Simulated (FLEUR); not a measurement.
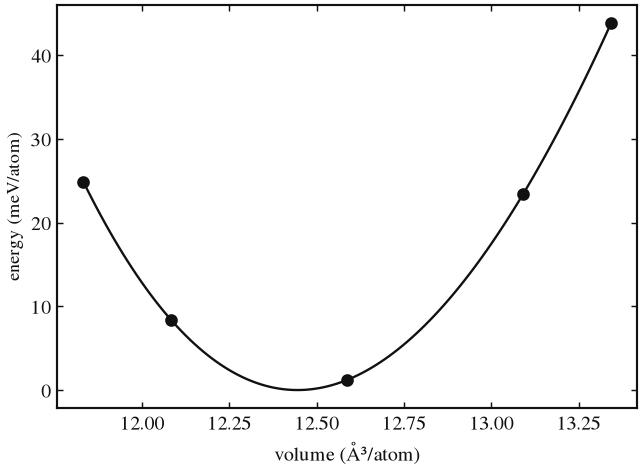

Calculation (FLEUR MaX-R8.1 (later development tree)): all-electron LAPW DFT, no spin polarisation; energies at scaled volumes of the given cell, shape and fractions fixed, counted from the fit's minimum, third-order Birch-Murnaghan fit. Level: r2SCAN.

- k mesh: 9×9×5
- occupations: Fermi–Dirac
- smearing width: 0.05 eV
- potentials: all electron
- program settings: basis FLAPW, kmax 4.77 1/bohr

Cell as given: a = 3.343 Å, b = 3.343 Å, c = 5.203 Å, α = 90.00°, β = 90.00°, γ = 120.00°; 4 atoms.

**Figure.** Energy against volume for HfC, space group P6_3/mmc (No. 194).

A third-order Birch–Murnaghan fit gives V0 = 12.45 Å³/atom, B0 = 243 GPa and B′ = 3.9. The energy is 24.86 meV/atom at volume 11.83 Å³/atom and 43.82 meV/atom at 13.34 Å³/atom; the lowest computed point is at volume 12.59 Å³/atom (1.21 meV/atom).

Limits of the calculation: the atomic fractions, and in a volume scan the shape, are frozen while scaling, which makes layered, chain and framework solids too stiff.
